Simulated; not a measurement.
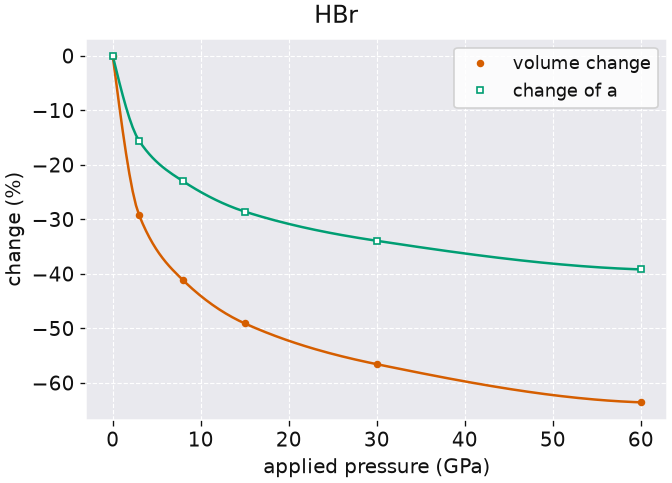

The plot gives the computed volume change and change of a against applied pressure for HBr, space group I4/mmm (No. 139).

Structure:
```
CELL_PARAMETERS angstrom
0.00000 3.85070 3.85100
1.67120 0.00000 3.85100
1.67120 3.85070 0.00000
ATOMIC_POSITIONS crystal
H 0.00000 0.00000 0.00000
Br 0.50000 0.50000 0.50000
```

How it was computed, with an electronic-structure code: volume, enthalpy and cell of a crystal along a series of hydrostatic pressures at zero temperature, keeping its symmetry; changes are against the given cell; the k mesh follows the cell and the gap; plane waves with PAW datasets, Γ-centred k mesh. Level: PBEsol, no spin polarisation.

- wave cutoff: 420 eV
- occupations: Gaussian
- k mesh at zero pressure: 10×10×10
- smearing width at zero pressure: 0.02 eV

Tabulate the plotted points.

```
applied pressure (GPa)  volume change (%)  change of a (%)
                     0               0.00             0.00
                     3             -29.24           -15.59
                     8             -41.18           -23.02
                    15             -49.09           -28.57
                    30             -56.57           -33.93
                    60             -63.57           -39.18
```

Keep in mind: a crossing between the sampled k points may be missed; narrow smearing for a metal.

Run times: 6 timed runs behind this (inputs of 2 atoms) took 35 to 62 s of wall time each (median 53 s), on one thread of Arm Neoverse N1 or Arm Neoverse V1. Of these: PBEsol cell relaxation, 35 s. Launch command: `dft run input.yaml --threads 1 --pin off --max-ram 2560MiB --backend cpu --events-out ev --progress --plain --runs-dir out`. The hosts were shared, so the times are rough. The program was a development build.
